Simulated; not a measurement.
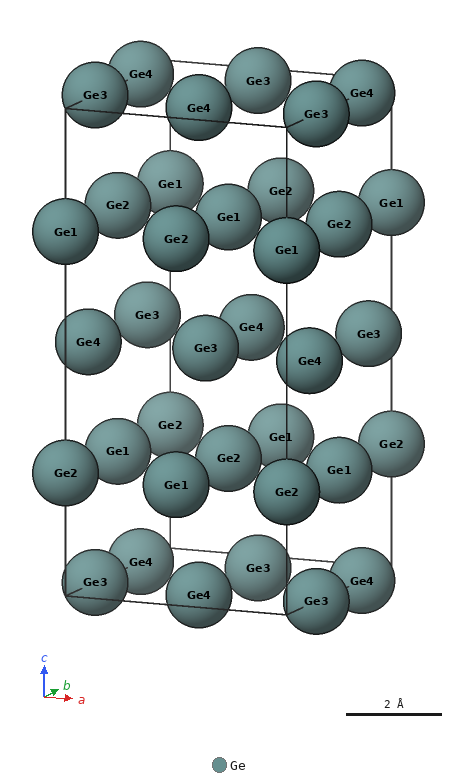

Fig. 1: The structure as given in the input (spheres-only view of the cell 4 times as large as that of the calculation, set on its symmetry axes, seen slightly off an axis; atoms are numbered from 1 in the order of the input).

**Ge: single-point calculation**

- system: Ge (Fmmm, 4 atoms in the cell)
- method: DFT, PBE, plane waves, PAW, no spin polarisation

The structure derives from a Materials Project entry. Some settings of this run were made unusual or wrong on purpose. Figures and captions count atoms from 1; the log counts them from 0 in places.

The input:
```yaml
crystal:
  lattice:
    - [0.0, 2.793540607, 5.2636100318]
    - [2.5510296856, 0.0, 5.2636100318]
    - [2.5510296856, 2.793540607, 0.0]
  atoms:
    - { symbol: Ge, position: [0.7476650101, 0.7476650101, 0.2523349899] }
    - { symbol: Ge, position: [0.2523349899, 0.2523349899, 0.7476650101] }
    - { symbol: Ge, position: [0.2822555525, 0.7177444475, 0.2822555525] }
    - { symbol: Ge, position: [0.7177444475, 0.2822555525, 0.7177444475] }
basis:
  ecutwfc: 420
kpoints:
  mp_grid: { grid: [12, 12, 12] }
hamiltonian:
  xc: pbe
scf:
  occupations: { method: gaussian, width: 0.1 }
  mixing: { algorithm: broyden, beta: 0.95, ndim: 1, preconditioner: none }
  max_iter: 60
output:
  forces: true
  eigenvalues: true
  stress: true
```

Machine: 1 thread of an x86-64 CPU, shared host.

Run as:
```bash
dft run input.yaml --threads 1 --pin off --max-ram 1331MiB --backend cpu --events-out ev --progress --plain --runs-dir out
```

Output:
```
Engine: dft, x86_64-unknown-linux-gnu
Pseudopotentials: kind: paw
Pseudopotential: Ge, paw, valence charge 14, recommended cutoff 420 eV (normal), Ge.paw
Functional definition: PBE
  parameter kappa = 0.804
  parameter beta = 0.06672455060314922
  exchange = pbe_x(kappa = kappa, mu = beta*pi^2/3)
  correlation = pbe_c(beta = beta)
Crystal: 4 atoms, lattice volume = 75.021 Å³
Basis set: ecut = 420 eV, 1477 PW (Γ), exchange–correlation on 80×80×54 points (8 copies of the dense FFT grid, shifted against one another)
Bands: 34, of which v1, the nominal top of the filled ones, is band 28 counted from 1 (27 counted from 0)
Symmetry: 8 space group operations
Space group: Fmmm (ITA 69), of the structure as read, at distance tolerance 4.2e-5 Å
k-points: 280 of 1728
Non-local potential: Ge, projectors of the file, l = 0: 2, l = 1: 2, l = 2: 3, l = 3: 1
PAW form: soft (Blöchl's): semilocal exchange-correlation on the pseudo side does not see the compensation charge
PAW one-centre angular grid: Ge, 590 points (default); XC on 64 Gauss nodes
Initial density: superposition of atomic densities (neutral atoms: chi_scale 0, normalization atom), corrected by the library's trained network
Initial wavefunctions: pseudopotential atomic-orbital guess
Functional: x = pbe(κ = 0.804, μ = 0.2195149727645171), c = pbe(β = 0.06672455060314922)
SCF iter   1: F=—  HF=-17178.689989 eV  |F-HF|=—  |Δ(HF+E_count)|=         —  Δρ=1.09e-3  dr2=6.15e-4  ethr=1.77e-3  ⟨swp⟩=5.5  Hψ=35613  notcnv=0  defer=19
SCF iter   2: F=—  HF=-17178.688991 eV  |F-HF|=—  |Δ(HF+E_count)|=   9.98e-4  Δρ=5.15e-4  dr2=2.37e-4  ethr=1.10e-6  ⟨swp⟩=2.0  Hψ=19636  notcnv=0  defer=25  κ⁻¹=1.0e0(r=1)
SCF iter   3: F=—  HF=-17178.688943 eV  |F-HF|=—  |Δ(HF+E_count)|=   4.71e-5  Δρ=2.76e-4  dr2=2.61e-4  ethr=4.22e-7  ⟨swp⟩=2.0  Hψ=17068  notcnv=0  defer=25  κ⁻¹=1.0e0(r=1)
SCF iter   4: F=—  HF=-17178.688897 eV  |F-HF|=—  |Δ(HF+E_count)|=   4.68e-5  Δρ=1.76e-4  dr2=6.95e-5  ethr=4.22e-7  ⟨swp⟩=2.0  Hψ=10840  notcnv=0  defer=25  κ⁻¹=1.0e0(r=1)
SCF iter   5: F=—  HF=-17178.688886 eV  |F-HF|=—  |Δ(HF+E_count)|=   1.01e-5  Δρ=1.53e-4  dr2=1.54e-5  ethr=1.24e-7  ⟨swp⟩=2.0  Hψ=17047  notcnv=0  defer=25  κ⁻¹=1.0e0(r=1)
SCF iter   6: F=—  HF=-17178.688880 eV  |F-HF|=—  |Δ(HF+E_count)|=   6.04e-6  Δρ=1.08e-4  dr2=2.64e-5  ethr=2.76e-8  ⟨swp⟩=2.0  Hψ=17071  notcnv=0  defer=25  κ⁻¹=1.0e0(r=1)
SCF iter   7: F=—  HF=-17178.688884 eV  |F-HF|=—  |Δ(HF+E_count)|=   3.14e-6  Δρ=1.20e-4  dr2=4.40e-5  ethr=2.76e-8  ⟨swp⟩=2.2  Hψ=16887  notcnv=0  defer=25  κ⁻¹=1.0e0(r=1)
SCF iter   8: F=—  HF=-17178.688875 eV  |F-HF|=—  |Δ(HF+E_count)|=   8.19e-6  Δρ=8.12e-5  dr2=3.77e-6  ethr=2.76e-8  ⟨swp⟩=2.0  Hψ=17073  notcnv=0  defer=25  κ⁻¹=1.0e0(r=1)
SCF iter   9: F=—  HF=-17178.688875 eV  |F-HF|=—  |Δ(HF+E_count)|=   7.82e-7  Δρ=7.09e-5  dr2=6.05e-6  ethr=6.73e-9  ⟨swp⟩=2.0  Hψ=17078  notcnv=0  defer=25  κ⁻¹=1.0e0(r=1)
SCF iter  10: F=—  HF=-17178.688873 eV  |F-HF|=—  |Δ(HF+E_count)|=   1.33e-6  Δρ=5.07e-5  dr2=8.90e-6  ethr=6.73e-9  ⟨swp⟩=2.0  Hψ=17085  notcnv=0  defer=25  κ⁻¹=1.0e0(r=1)
SCF iter  11: F=—  HF=-17178.688873 eV  |F-HF|=—  |Δ(HF+E_count)|=   5.21e-7  Δρ=5.14e-5  dr2=1.71e-6  ethr=6.73e-9  ⟨swp⟩=2.0  Hψ=17078  notcnv=0  defer=25  κ⁻¹=1.0e0(r=1)
SCF iter  12: F=—  HF=-17178.688872 eV  |F-HF|=—  |Δ(HF+E_count)|=   8.91e-7  Δρ=3.62e-5  dr2=1.24e-6  ethr=3.05e-9  ⟨swp⟩=2.0  Hψ=17056  notcnv=0  defer=25  κ⁻¹=1.0e0(r=1)
SCF iter  13: F=—  HF=-17178.688872 eV  |F-HF|=—  |Δ(HF+E_count)|=   1.93e-7  Δρ=3.43e-5  dr2=4.87e-6  ethr=2.21e-9  ⟨swp⟩=2.1  Hψ=17117  notcnv=0  defer=25  κ⁻¹=1.0e0(r=1)
SCF iter  14: F=—  HF=-17178.688871 eV  |F-HF|=—  |Δ(HF+E_count)|=   6.07e-7  Δρ=2.75e-5  dr2=4.70e-7  ethr=2.21e-9  ⟨swp⟩=2.0  Hψ=17079  notcnv=0  defer=25  κ⁻¹=1.0e0(r=1)
SCF iter  15: F=—  HF=-17178.688871 eV  |F-HF|=—  |Δ(HF+E_count)|=   1.25e-7  Δρ=2.41e-5  dr2=3.34e-7  ethr=8.39e-10  ⟨swp⟩=2.0  Hψ=17052  notcnv=0  defer=25  κ⁻¹=1.0e0(r=1)
SCF iter  16: F=—  HF=-17178.688871 eV  |F-HF|=—  |Δ(HF+E_count)|=   1.99e-7  Δρ=1.47e-5  dr2=8.91e-7  ethr=5.96e-10  ⟨swp⟩=2.0  Hψ=17080  notcnv=0  defer=25  κ⁻¹=1.0e0(r=1)
SCF iter  17: F=—  HF=-17178.688871 eV  |F-HF|=—  |Δ(HF+E_count)|=   2.73e-8  Δρ=1.80e-5  dr2=2.93e-7  ethr=5.96e-10  ⟨swp⟩=2.0  Hψ=17080  notcnv=0  defer=25  κ⁻¹=1.0e0(r=1)
SCF iter  18: F=—  HF=-17178.688871 eV  |F-HF|=—  |Δ(HF+E_count)|=   1.16e-7  Δρ=1.31e-5  dr2=9.26e-8  ethr=1.79e-10  ⟨swp⟩=4.5  Hψ=40459  notcnv=0  κ⁻¹=1.0e0(r=1)
SCF iter  19: F=—  HF=-17178.688871 eV  |F-HF|=—  |Δ(HF+E_count)|=   9.61e-9  Δρ=1.10e-5  dr2=4.09e-7  ethr=1.65e-10  ⟨swp⟩=5.0  Hψ=37644  notcnv=0  κ⁻¹=1.0e0(r=1)
SCF iter  20: F=—  HF=-17178.688871 eV  |F-HF|=—  |Δ(HF+E_count)|=   4.56e-8  Δρ=9.37e-6  dr2=8.58e-8  ethr=1.65e-10  ⟨swp⟩=2.6  Hψ=34472  notcnv=0  κ⁻¹=1.0e0(r=1)
SCF iter  21: F=-17178.688871 eV  HF=-17178.688871 eV  |F-HF|=1.16e-7  |Δ(HF+E_count)|=   1.31e-8  Δρ=8.62e-6  dr2=3.25e-8  ethr=1.53e-10  ⟨swp⟩=4.0  Hψ=34056  notcnv=0
SCF 1 converged in 21 iterations: F = -17178.688871 eV  dr2 = 3.25e-8
  greatest PAW one-centre occupation: 0.998 electrons in one spin orbital (limit 2), on the Ge atom at site 3 (counted from 0), in its partial waves of l = 2
```

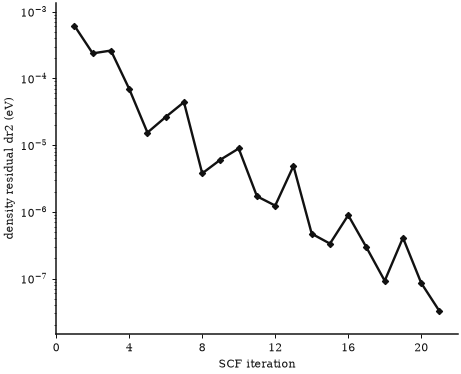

Fig. 2: Convergence of the self-consistent field: density residual dr2 against the SCF iteration. The residual falls unevenly and jumps up by a factor of two or more 3 times on the way down.

```
SCF converged after 21 iterations
Stability not checked: this state was not tested for a lower state beside it, because the mixer in use, unlike msr1, does not test its closes by its own steps (another_mixer; see scf.mixing.algorithm and scf.lower_state_search)
Free energy (F): -17178.688871 eV
Harris-Foulkes:  -17178.688871 eV  (|F-HF|=1.16e-7)
Internal energy: -17178.679029 eV  (E = F + TS)
E sigma→0 (E₀):  -17178.683950 eV
Entropy (-TS):   -0.009842 eV (-2.460 meV/atom)
Fermi energy:    11.020464 eV
--- Per-component energies (eV) ---
  E_band       = -455.157777
  E_kinetic    = 444.637596
  E_local      = -8678.710979  (includes V_loc(G=0)·N_el)
  E_nonlocal   = 1666.241046
  E_hartree    = 3803.929090
  E_xc         = -303.340239
  E_vxc        = -259.627157  (∫ρ·V_xc dr)
  E_paw        = -8070.747784  (= ΣΔE_a)
  E_vpaw       = -1235.535608  (= ΣTr[D̂ρ^β])
  E_aug_tail   = 0.001174  (compensation charges beyond the density's cutoff)
  E_ewald      = -6040.688932
  E_smearing   = -0.009842  (= −TS)
  E_closure    = 0.000000  (closes the sum)
  Σ components = -17178.688871   (vs F -17178.688871, Δ=0.00e0)
--- Forces (eV/Å), atoms counted from 1 ---
  atom   1  Ge    -0.00000000    -0.00000000     0.10887443
  atom   2  Ge     0.00000000     0.00000000    -0.10887443
  atom   3  Ge     0.00000000    -0.97801383     0.00000000
  atom   4  Ge    -0.00000000     0.97801383     0.00000000
  max |Σ_I F_I| component: 1.39e-17 eV/Å
--- Stress (GPa, compression-positive) ---
        8.620580       0.000000       0.000000
        0.000000       6.657417       0.000000
        0.000000       0.000000      -0.945313
  P = ⅓ Tr σ = 4.7776 GPa (47.776 kbar)
--- Band table (eV; the first three rows and the last of 280) ---
  k-point 0: bands = ["-13.8301", "-13.7877", "-13.7217", "-13.7147", "-13.6959", "-13.6914", "-13.6817", "-13.6792", "-13.6501", "-13.6388", "-13.6197", "-13.5702", "-13.5579", "-13.5242", "-13.5234", "-13.5150", "-13.5017", "-13.4633", "-13.4230", "-13.3632", "-2.3053", "1.6408", "5.0828", "7.9855", "8.0733", "8.9029", "9.1059", "9.1810", "9.2409", "14.1828", "14.6859", "16.1268", "17.1325", "17.3529"]
  k-point 1: bands = ["-13.8237", "-13.7838", "-13.7197", "-13.7110", "-13.6932", "-13.6904", "-13.6814", "-13.6773", "-13.6462", "-13.6390", "-13.6183", "-13.5723", "-13.5601", "-13.5261", "-13.5250", "-13.5168", "-13.5037", "-13.4668", "-13.4302", "-13.3677", "-2.2254", "1.6562", "5.2099", "7.0653", "7.3609", "9.1532", "9.1733", "9.7229", "9.8809", "14.5383", "15.0628", "15.6148", "16.8185", "17.2842"]
  k-point 2: bands = ["-13.8051", "-13.7723", "-13.7141", "-13.7002", "-13.6880", "-13.6858", "-13.6794", "-13.6721", "-13.6397", "-13.6344", "-13.6141", "-13.5782", "-13.5664", "-13.5341", "-13.5274", "-13.5220", "-13.5101", "-13.4765", "-13.4510", "-13.3805", "-1.9860", "1.7131", "5.4194", "5.8011", "6.4271", "9.2218", "9.4302", "10.6467", "10.7132", "14.5941", "15.4866", "15.7571", "16.1791", "16.8706"]
  k-point 279: bands = ["-13.8242", "-13.7832", "-13.7265", "-13.7105", "-13.6946", "-13.6849", "-13.6699", "-13.6622", "-13.6299", "-13.6299", "-13.6241", "-13.5970", "-13.5631", "-13.5376", "-13.5232", "-13.5213", "-13.5194", "-13.4634", "-13.4251", "-13.3636", "-1.0776", "-0.9711", "7.1378", "7.2456", "8.7592", "9.0444", "10.2753", "10.3382", "11.5115", "11.7042", "13.9818", "14.0531", "15.4852", "16.1225"]
```

What the run reported:

| quantity | value |
| --- | --- |
| outcome | converged |
| space group (tolerance 0.01 Å) | Fmmm (69) |
| electrons treated | 56 |
| free energy | −17178.6889 eV |
| Fermi energy | 11.020 eV |
| gap on the k-point mesh | none (metallic) |
| pressure | 4.78 GPa |
| largest force (length of the vector) | 0.978 eV/Å |
| wall time | 42 s |
| peak memory | 0.75 GiB |

Remarks:

The input was spoiled on purpose: mixing far too strong (`scf.mixing`). It hardly changed the energy here: the run converged to that of the sound run within 1 meV per atom.
